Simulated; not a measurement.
Ga4As4O: geometry relaxation (part 5 of 5)

Continued. System: Ga4As4O (slab, 9 atoms in the cell). Method: DFT PBEsol, scalar-relativistic, plane waves, PAW, spin-polarised; cutoff 420 eV, 7×5×1 k-mesh, Gaussian smearing of 0.05 eV, collinear spins. The structure derives from an entry of the Crystallography Open Database. The input holds or restrains some coordinates. It belongs to a series of runs on one base structure; here: O put at a top As site.

Geometry of the input (Å; fractional positions):
```
4.0010  0.0000  0.0000
0.0000  5.6583  0.0000
0.0000  0.0000  25.0015
Ga 0.5000  0.5000  0.3400
As 0.0000  0.2500  0.3400
Ga 0.0000  0.0000  0.4200
As 0.5000  0.7500  0.4200
Ga 0.5000  0.5052  0.5046
As 0.0000  0.2576  0.5001
Ga 0.0000  -0.0621  0.5634
As 0.5000  0.7252  0.5894
O  0.5000  0.7252  0.6638
```

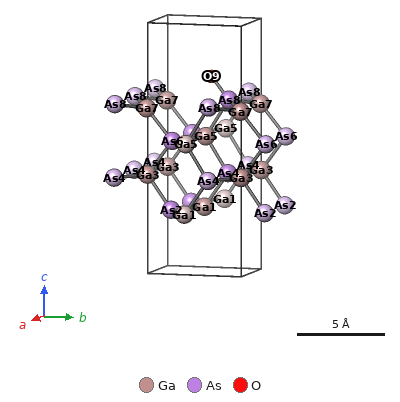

Figure 1. The geometry at step 6 of the log (ball-and-stick view of the cell of the calculation, with the vacuum cut short, seen slightly off an axis; neighbours outside the cell are drawn fainter; atoms are numbered from 1 in the order of the input).

## Trajectory as extended XYZ (Å, eV, eV/Å), 11 frames, from step=1 to step=11
```
9
Lattice="4.0010 0.0000 0.0000 0.0000 5.6583 0.0000 0.0000 0.0000 25.0015" Properties=species:S:1:pos:R:3:forces:R:3 step=1 energy=-34782.29070
Ga    2.0005    2.8291    8.5000    0.0000  -1.0233   1.0359
As    0.0000    1.4146    8.5000    0.0000   0.1233  -1.2060
Ga    0.0000    0.0000   10.5005    0.0000   0.4484   0.1347
As    2.0005    4.2437   10.5005    0.0000   0.4836   0.2021
Ga    2.0005    2.8588   12.6151    0.0000  -0.6221  -0.3726
As    0.0000    1.4576   12.5029    0.0000  -0.1963   0.0189
Ga    0.0000   -0.3514   14.0865    0.0000   0.3070   0.1357
As    2.0005    4.1035   14.7360    0.0000   0.9746   4.1098
O     2.0005    4.1035   16.5960    0.0000  -0.4951  -4.0584
9
Lattice="4.0010 0.0000 0.0000 0.0000 5.6583 0.0000 0.0000 0.0000 25.0015" Properties=species:S:1:pos:R:3:forces:R:3 step=2 energy=-34782.83504
Ga    2.0005    2.8291    8.5000    0.0000  -1.0047   1.1443
As    0.0000    1.4146    8.5000    0.0000   0.1524  -1.2479
Ga    0.0000    0.0000   10.5005    0.0000   0.3055   0.0391
As    2.0005    4.2437   10.5005    0.0000   0.4341   0.1556
Ga    2.0005    2.8293   12.6107    0.0000   0.0232  -0.1269
As    0.0000    1.4558   12.4872    0.0000  -0.0349  -0.0284
Ga    0.0000   -0.2441   14.1421    0.0000   0.1583   0.1123
As    2.0005    4.2230   14.7334    0.0000   0.0102   3.1281
O     2.0005    3.9452   16.4830    0.0000  -0.0440  -3.1763
9
Lattice="4.0010 0.0000 0.0000 0.0000 5.6583 0.0000 0.0000 0.0000 25.0015" Properties=species:S:1:pos:R:3:forces:R:3 step=3 energy=-34783.17614
Ga    2.0005    2.8291    8.5000    0.0000  -0.9964   1.2254
As    0.0000    1.4146    8.5000    0.0000   0.1872  -1.2763
Ga    0.0000    0.0000   10.5005    0.0000   0.2424  -0.0050
As    2.0005    4.2437   10.5005    0.0000   0.4133   0.0713
Ga    2.0005    2.8279   12.6118    0.0000   0.4078   0.0128
As    0.0000    1.4592   12.4796    0.0000   0.0641  -0.0497
Ga    0.0000   -0.1586   14.1986    0.0000   0.1532   0.0913
As    2.0005    4.3216   14.7634    0.0000  -0.3078   1.0558
O     2.0005    3.7950   16.3588    0.0000  -0.1638  -1.1258
9
Lattice="4.0010 0.0000 0.0000 0.0000 5.6583 0.0000 0.0000 0.0000 25.0015" Properties=species:S:1:pos:R:3:forces:R:3 step=4 energy=-34783.31108
Ga    2.0005    2.8291    8.5000    0.0000  -1.0056   1.2246
As    0.0000    1.4146    8.5000    0.0000   0.2038  -1.2825
Ga    0.0000    0.0000   10.5005    0.0000   0.3087   0.0536
As    2.0005    4.2437   10.5005    0.0000   0.4755  -0.0038
Ga    2.0005    2.8788   12.6204    0.0000   0.2973   0.0487
As    0.0000    1.4854   12.4796    0.0000   0.0106   0.0036
Ga    0.0000   -0.1155   14.2299    0.0000   0.2044   0.1144
As    2.0005    4.3464   14.7951    0.0000  -0.2824   0.3305
O     2.0005    3.6154   16.2843    0.0000  -0.2121  -0.4892
9
Lattice="4.0010 0.0000 0.0000 0.0000 5.6583 0.0000 0.0000 0.0000 25.0015" Properties=species:S:1:pos:R:3:forces:R:3 step=5 energy=-34783.40502
Ga    2.0005    2.8291    8.5000    0.0000  -0.9971   1.2254
As    0.0000    1.4146    8.5000    0.0000   0.1941  -1.2664
Ga    0.0000    0.0000   10.5005    0.0000   0.3293   0.1074
As    2.0005    4.2437   10.5005    0.0000   0.4929  -0.0733
Ga    2.0005    2.8872   12.6066    0.0000   0.1693   0.0544
As    0.0000    1.4715   12.4994    0.0000   0.0597   0.0316
Ga    0.0000   -0.0949   14.2980    0.0000   0.1431   0.0991
As    2.0005    4.3047   14.7906    0.0000  -0.1784   0.1628
O     2.0005    3.4343   16.1995    0.0000  -0.2130  -0.3411
9
Lattice="4.0010 0.0000 0.0000 0.0000 5.6583 0.0000 0.0000 0.0000 25.0015" Properties=species:S:1:pos:R:3:forces:R:3 step=6 energy=-34783.48175
Ga    2.0005    2.8291    8.5000    0.0000  -0.9899   1.2157
As    0.0000    1.4146    8.5000    0.0000   0.1939  -1.2519
Ga    0.0000    0.0000   10.5005    0.0000   0.3731   0.1692
As    2.0005    4.2437   10.5005    0.0000   0.5398  -0.1373
Ga    2.0005    2.9137   12.6049    0.0000   0.0445   0.0378
As    0.0000    1.4811   12.5116    0.0000   0.0498   0.0710
Ga    0.0000   -0.0465   14.3620    0.0000   0.0663   0.0852
As    2.0005    4.2918   14.7835    0.0000  -0.2798   0.2803
O     2.0005    3.2687   16.0966    0.0000   0.0022  -0.4701
9
Lattice="4.0010 0.0000 0.0000 0.0000 5.6583 0.0000 0.0000 0.0000 25.0015" Properties=species:S:1:pos:R:3:forces:R:3 step=7 energy=-34783.53461
Ga    2.0005    2.8291    8.5000    0.0000  -0.9712   1.2271
As    0.0000    1.4146    8.5000    0.0000   0.1660  -1.2358
Ga    0.0000    0.0000   10.5005    0.0000   0.3838   0.2341
As    2.0005    4.2437   10.5005    0.0000   0.5084  -0.2003
Ga    2.0005    2.8794   12.5732    0.0000   0.0526   0.0760
As    0.0000    1.4492   12.5423    0.0000   0.0139  -0.0180
Ga    0.0000   -0.0778   14.4041    0.0000   0.0028   0.1078
As    2.0005    4.2137   14.7576    0.0000  -0.1747   0.1853
O     2.0005    3.0972   15.9937    0.0000   0.0187  -0.3764
9
Lattice="4.0010 0.0000 0.0000 0.0000 5.6583 0.0000 0.0000 0.0000 25.0015" Properties=species:S:1:pos:R:3:forces:R:3 step=8 energy=-34783.57531
Ga    2.0005    2.8291    8.5000    0.0000  -0.9475   1.2335
As    0.0000    1.4146    8.5000    0.0000   0.1483  -1.2212
Ga    0.0000    0.0000   10.5005    0.0000   0.3658   0.2403
As    2.0005    4.2437   10.5005    0.0000   0.4749  -0.2359
Ga    2.0005    2.8602   12.5622    0.0000   0.0421   0.0233
As    0.0000    1.4235   12.5577    0.0000   0.0566   0.0368
Ga    0.0000   -0.0749   14.4615    0.0000   0.0260   0.0369
As    2.0005    4.1835   14.7334    0.0000  -0.1727   0.0749
O     2.0005    2.9513   15.8570    0.0000   0.0069  -0.1888
9
Lattice="4.0010 0.0000 0.0000 0.0000 5.6583 0.0000 0.0000 0.0000 25.0015" Properties=species:S:1:pos:R:3:forces:R:3 step=9 energy=-34783.59299
Ga    2.0005    2.8291    8.5000    0.0000  -0.9379   1.2378
As    0.0000    1.4146    8.5000    0.0000   0.1332  -1.2148
Ga    0.0000    0.0000   10.5005    0.0000   0.4142   0.3321
As    2.0005    4.2437   10.5005    0.0000   0.4814  -0.3031
Ga    2.0005    2.8517   12.5440    0.0000  -0.0282   0.0227
As    0.0000    1.4178   12.5801    0.0000  -0.0737  -0.0429
Ga    0.0000   -0.1005   14.4867    0.0000  -0.0019   0.0254
As    2.0005    4.1194   14.7147    0.0000  -0.1073   0.0979
O     2.0005    2.7980   15.7430    0.0000   0.1202  -0.1552
9
Lattice="4.0010 0.0000 0.0000 0.0000 5.6583 0.0000 0.0000 0.0000 25.0015" Properties=species:S:1:pos:R:3:forces:R:3 step=10 energy=-34783.59621
Ga    2.0005    2.8291    8.5000    0.0000  -0.9235   1.2450
As    0.0000    1.4146    8.5000    0.0000   0.1213  -1.2116
Ga    0.0000    0.0000   10.5005    0.0000   0.3639   0.2861
As    2.0005    4.2437   10.5005    0.0000   0.4506  -0.3230
Ga    2.0005    2.8281   12.5315    0.0000  -0.0073  -0.0138
As    0.0000    1.3947   12.5777    0.0000   0.0007   0.0106
Ga    0.0000   -0.1065   14.5016    0.0000  -0.0264  -0.0003
As    2.0005    4.1000   14.6932    0.0000   0.0398  -0.0013
O     2.0005    2.7544   15.6842    0.0000  -0.0192   0.0082
9
Lattice="4.0010 0.0000 0.0000 0.0000 5.6583 0.0000 0.0000 0.0000 25.0015" Properties=species:S:1:pos:R:3:forces:R:3 step=11 energy=-34783.59634
Ga    2.0005    2.8291    8.5000    0.0000  -0.9218   1.2467
As    0.0000    1.4146    8.5000    0.0000   0.1177  -1.2106
Ga    0.0000    0.0000   10.5005    0.0000   0.3665   0.2917
As    2.0005    4.2437   10.5005    0.0000   0.4414  -0.3253
Ga    2.0005    2.8236   12.5290    0.0000   0.0061   0.0049
As    0.0000    1.3908   12.5809    0.0000  -0.0066  -0.0049
Ga    0.0000   -0.1193   14.4975    0.0000   0.0026   0.0076
As    2.0005    4.0942   14.6948    0.0000  -0.0085  -0.0127
O     2.0005    2.7443   15.6808    0.0000   0.0026   0.0025
```

## Results in brief

| quantity | value |
| --- | --- |
| outcome | converged under the restraints of the input |
| electrons treated | 118 |
| free energy | −34783.5963 eV |
| vacuum level above the Fermi level, top face | 5.87 eV |
| vacuum level above the Fermi level, bottom face | 4.41 eV |
| Fermi energy | −0.724 eV |
| gap on the k-point mesh | 0.15 eV |
| net moment of the cell | 0.00 μB |
| integrated absolute moment | 0.00 μB |
| final volume | 566.00 Å³ |
| work function (upper face) | 5.87 eV |
| largest force (length of the vector) at the end, held atoms and coordinates included | 1.550 eV/Å |
| hardware | 2 threads of AMD EPYC (Zen 5), 64 GiB of memory available, shared host |
| wall time | 7.1 min (CPU time 14 min) |
| peak memory | 1.4 GiB |

## Notes

Warnings of the run: starting moments were lost or changed; the exchange-correlation potential is rough where the density is thin.
